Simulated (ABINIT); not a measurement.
**TiBr2: optical-spectrum calculation (part 1 of 2)**

System: TiBr2 (P-3m1, 3 atoms in the cell).
Method: Kohn-Sham DFT of a periodic cell, PBEsol, PseudoDojo NC SR PBEsol v0.4.1 standard, no spin polarisation (ABINIT 10.8.3).

The structure derives from an entry of the Crystallography Open Database.

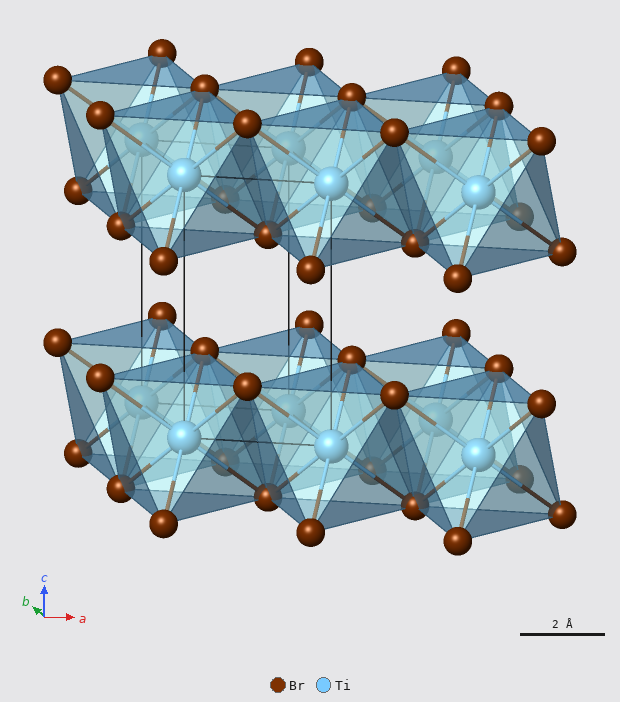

Figure 1. The structure as given in the input (polyhedral view of the cell of the calculation, repeated 2 × 1 × 1, seen slightly off an axis; polyhedra are completed across the faces of the cell). An atom can appear more than once, as a periodic image.

Summary:

- outcome: converged
- space group (tolerance 0.01 Å): P-3m1 (164)
- electrons treated: 26
- free energy: −2472.1233 eV
- Fermi energy: 5.977 eV
- pressure: −4.15 GPa
- largest force (length of the vector): 0.335 eV/Å
- hardware: 1 thread of Arm Neoverse V2, 24 GiB of memory available, shared host
- wall time: 4.4 min
- peak memory: 0.59 GiB

Points of doubt noted for this run: no intraband term.

Input file:
```
# Datasets
ndtset 3

# Pseudopotentials
pp_dirpath "./"
pseudos "Br.upf, Ti.upf"

# Structure
acell 3.629 3.629 6.492 Angstrom
rprim
     1.0000000000     0.0000000000     0.0000000000
    -0.5000000000     0.8660254038     0.0000000000
     0.0000000000     0.0000000000     1.0000000000
ntypat 2
znucl 35 22
natom 3
typat 1 1 2
xred
            2/3            1/3            3/4
            1/3            2/3            1/4
            0.0            0.0            0.0

# Plane-wave basis
ecut 38.0

# k points
ngkpt 8 8 4
nshiftk 1
shiftk 0.0 0.0 0.5
istwfk *1

# Exchange and correlation
ixc -116133

# Bands and occupations
occopt 3
tsmear 0.05 eV

# SCF cycle
nstep 80

# Output
iomode 3
prteig 0
prtebands 0

# Dataset 1: ground state
nband1 17
tolvrs1 1.0e-12
prtden1 1
prtwf1 0
kptopt1 1

# Dataset 2: empty bands at fixed density
iscf2 -3
getden2 1
nband2 23
nbdbuf2 4
tolwfr2 1.0e-12
nstep2 120
prtden2 0
kptopt2 1

# Dataset 3: wave functions and velocity matrix elements in the full zone
optdriver3 8
wfk_task3 "wfk_optics_fullbz"
getwfk3 2
nband3 19
kptopt3 1
prtevk3 1
inclvkb3 2
```

File optic.abi:
```
&FILES
 ddkfile_1 = 'runo_DS3_1_EVK.nc',
 ddkfile_2 = 'runo_DS3_2_EVK.nc',
 ddkfile_3 = 'runo_DS3_3_EVK.nc',
 wfkfile = 'runo_DS3_WFK.nc'
/
&PARAMETERS
 broadening = 0.003675,
 domega = 0.002,
 maxomega = 0.8,
 scissor = 0.000000,
 tolerance = 0.002
/
&COMPUTATIONS
 num_lin_comp = 2,
 lin_comp = 11,33,
 num_nonlin_comp = 0
/
```

Launch command:
```bash
abinit run.abi > log 2>&1
optic optic.abi > optic.log 2>&1
```

Log:
```
.Version 10.8.3 of ABINIT
 DATASET    1 : space group P-3 m 1 (#164); Bravais hP (primitive hexag.)
================================================================================
 Values of the parameters that define the memory need for DATASET  1.
     intxc =       0    ionmov =       0      iscf =       7    lmnmax =       6
     lnmax =       6     mgfft =      72  mpssoang =       3    mqgrid =    3405
     natom =       3  nloc_mem =       1    nspden =       1   nspinor =       1
    nsppol =       1      nsym =      12    n1xccc =    2501    ntypat =       2
    occopt =       3   xclevel =       2
       mpw =        5638          nfft =      115200          nkpt =          30
================================================================================
================================================================================

 DATASET    2 : space group P-3 m 1 (#164); Bravais hP (primitive hexag.)
================================================================================
 Values of the parameters that define the memory need for DATASET  2.
     intxc =       0    ionmov =       0      iscf =      -3    lmnmax =       6
     lnmax =       6     mgfft =      72  mpssoang =       3    mqgrid =    3405
     natom =       3  nloc_mem =       1    nspden =       1   nspinor =       1
    nsppol =       1      nsym =      12    n1xccc =    2501    ntypat =       2
    occopt =       3   xclevel =       2
       mpw =        5638          nfft =      115200          nkpt =          30
================================================================================
================================================================================

 DATASET    3 : space group P-3 m 1 (#164); Bravais hP (primitive hexag.)
================================================================================
 Values of the parameters that define the memory need for DATASET  3.
     intxc =       0    ionmov =       0      iscf =       7    lmnmax =       6
     lnmax =       6     mgfft =      72  mpssoang =       3    mqgrid =    3405
     natom =       3  nloc_mem =       1    nspden =       1   nspinor =       1
    nsppol =       1      nsym =      12    n1xccc =    2501    ntypat =       2
    occopt =       3   xclevel =       2
       mpw =        5638          nfft =      115200          nkpt =          30
================================================================================
================================================================================

--------------------------------------------------------------------------------
------------- Echo of variables that govern the present computation ------------
--------------------------------------------------------------------------------
 -outvars: echo values of preprocessed input variables --------
            acell      6.8578161109E+00  6.8578161109E+00  1.2268102009E+01 Bohr
              amu      7.99040000E+01  4.78800000E+01
             ecut      3.80000000E+01 Hartree
           getden1          0
           getden2          1
           getden3          0
           getwfk1          0
           getwfk2          0
           getwfk3          2
             iscf1          7
             iscf2         -3
             iscf3          7
              ixc     -116133
           jdtset        1    2    3
         kptrlatt        8    0    0      0    8    0      0    0    4
          kptrlen      4.90724080E+01
            natom           3
            nband1         17
            nband2         23
            nband3         19
           nbdbuf1          0
           nbdbuf2          4
           nbdbuf3          0
           ndtset           3
            ngfft          40      40      72
             nkpt          30
            nstep1         80
            nstep2        120
            nstep3         80
             nsym          12
           ntypat           2
           occopt           3
        optdriver1          0
        optdriver2          0
        optdriver3          8
           prtden1          1
           prtden2          0
           prtden3          1
        prtebands           0
           prteig           0
           prtevk1          0
           prtevk2          0
           prtevk3          1
            prtwf1          0
            prtwf2          1
            prtwf3          1
            rprim      1.0000000000E+00  0.0000000000E+00  0.0000000000E+00
                      -5.0000000000E-01  8.6602540380E-01  0.0000000000E+00
                       0.0000000000E+00  0.0000000000E+00  1.0000000000E+00
           shiftk      0.00000000E+00  0.00000000E+00  5.00000000E-01
          spgroup         164
           tolvrs1     1.00000000E-12
           tolvrs2     0.00000000E+00
           tolvrs3     0.00000000E+00
           tolwfr1     0.00000000E+00
           tolwfr2     1.00000000E-12
           tolwfr3     0.00000000E+00
           tsmear      1.83746611E-03 Hartree
            typat      1  1  2
         wfk_task1          0
         wfk_task2          0
         wfk_task3          7
           xangst      1.8145000000E+00  1.0476020635E+00  4.8690000000E+00
                       1.1183973828E-17  2.0952041269E+00  1.6230000000E+00
                       0.0000000000E+00  0.0000000000E+00  0.0000000000E+00
            xcart      3.4289080555E+00  1.9796809889E+00  9.2010765070E+00
                       2.1134647534E-17  3.9593619778E+00  3.0670255023E+00
                       0.0000000000E+00  0.0000000000E+00  0.0000000000E+00
             xred      6.6666666667E-01  3.3333333333E-01  7.5000000000E-01
                       3.3333333333E-01  6.6666666667E-01  2.5000000000E-01
                       0.0000000000E+00  0.0000000000E+00  0.0000000000E+00
            znucl       35.00000   22.00000

================================================================================

 chkinp: Checking input parameters for consistency, jdtset=   1.

 chkinp: Checking input parameters for consistency, jdtset=   2.

 chkinp: Checking input parameters for consistency, jdtset=   3.

================================================================================
== DATASET  1 ==================================================================

--- !DatasetInfo
iteration_state: {dtset: 1, }
dimensions: {natom: 3, nkpt: 30, mband: 17, nsppol: 1, nspinor: 1, nspden: 1, mpw: 5638, }
cutoff_energies: {ecut:  38.0, pawecutdg:  -1.0, }
electrons: {nelect:   2.60000000E+01, charge:   0.00000000E+00, occopt:   3.00000000E+00, tsmear:   1.83746611E-03, }
meta: {optdriver: 0, ionmov: 0, optcell: 0, iscf: 7, paral_kgb: 0, }
...

 Real(R)+Recip(G) space primitive vectors, cartesian coordinates (Bohr,Bohr^-1):
 R(1)=  6.8578161  0.0000000  0.0000000  G(1)=  0.1458190  0.0841886  0.0000000
 R(2)= -3.4289081  5.9390430  0.0000000  G(2)=  0.0000000  0.1683773  0.0000000
 R(3)=  0.0000000  0.0000000 12.2681020  G(3)=  0.0000000  0.0000000  0.0815122
 Unit cell volume ucvol=  4.9966586E+02 bohr^3
 Angles (23,13,12)=  9.00000000E+01  9.00000000E+01  1.20000000E+02 degrees

 getcut: wavevector=  0.0000  0.0000  0.0000  ngfft=  40  40  72
         ecut(hartree)=     38.000   => boxcut(ratio)=   2.10193

--- Pseudopotential description ------------------------------------------------
- pspini: atom type   1  psp file is ./Br.upf
  35.00000   7.00000  180301                  znucl, zion, pspdat
12 -116133 2 -1 1098                          pspcod,pspxc,lmax,lloc,mmax
     nproj     2     2     2

- pspini: atom type   2  psp file is ./Ti.upf
  22.00000  12.00000  180301                  znucl, zion, pspdat
12 -116133 2 -1 1586                          pspcod,pspxc,lmax,lloc,mmax
     nproj     2     2     2

   9.53364243E+02                                ecore*ucvol(ha*bohr**3)
--------------------------------------------------------------------------------

================================================================================

--- !BeginCycle
iteration_state: {dtset: 1, }
solver: {iscf: 7, nstep: 80, nline: 4, wfoptalg: 0, }
tolerances: {tolvrs: 1.00E-12, }
...

     iter   Etot(hartree)      deltaE(h)  residm     vres2
 ETOT  1  -90.700419027990    -9.070E+01 9.703E-02 1.164E+02
 ETOT  2  -90.609815416420     9.060E-02 1.113E-01 2.574E+03
 ETOT  3  -90.815586579082    -2.058E-01 4.069E-02 3.902E+02
 ETOT  4  -90.847537813017    -3.195E-02 1.933E-02 2.195E+01
 ETOT  5  -90.848710297359    -1.172E-03 1.455E-02 7.563E-01
 ETOT  6  -90.848789825414    -7.953E-05 1.168E-02 5.128E-01
 ETOT  7  -90.848852595551    -6.277E-05 1.295E-02 5.286E-03
 ETOT  8  -90.848854604151    -2.009E-06 5.923E-03 2.798E-04
 ETOT  9  -90.848854969916    -3.658E-07 2.845E-03 2.941E-05
 ETOT 10  -90.848855078494    -1.086E-07 1.571E-03 4.814E-06
 ETOT 11  -90.848855111203    -3.271E-08 4.473E-04 1.990E-08
 ETOT 12  -90.848855120670    -9.467E-09 5.446E-04 6.707E-09
 ETOT 13  -90.848855123392    -2.722E-09 1.407E-04 7.223E-10
 ETOT 14  -90.848855124172    -7.797E-10 1.733E-04 3.733E-10
 ETOT 15  -90.848855124394    -2.227E-10 4.607E-05 5.309E-11
 ETOT 16  -90.848855124456    -6.150E-11 5.686E-05 1.117E-11
 ETOT 17  -90.848855124477    -2.130E-11 1.568E-05 2.373E-12
 ETOT 18  -90.848855124478    -8.384E-13 1.950E-05 1.756E-12
 ETOT 19  -90.848855124481    -3.439E-12 5.502E-06 2.272E-13

 At SCF step   19       vres2   =  2.27E-13 < tolvrs=  1.00E-12 =>converged.

 Cartesian components of stress tensor (hartree/bohr^3)
  sigma(1 1)=  1.76965929E-04  sigma(3 2)=  0.00000000E+00
  sigma(2 2)=  1.76965929E-04  sigma(3 1)=  0.00000000E+00
  sigma(3 3)=  6.89008924E-05  sigma(2 1)=  0.00000000E+00
```
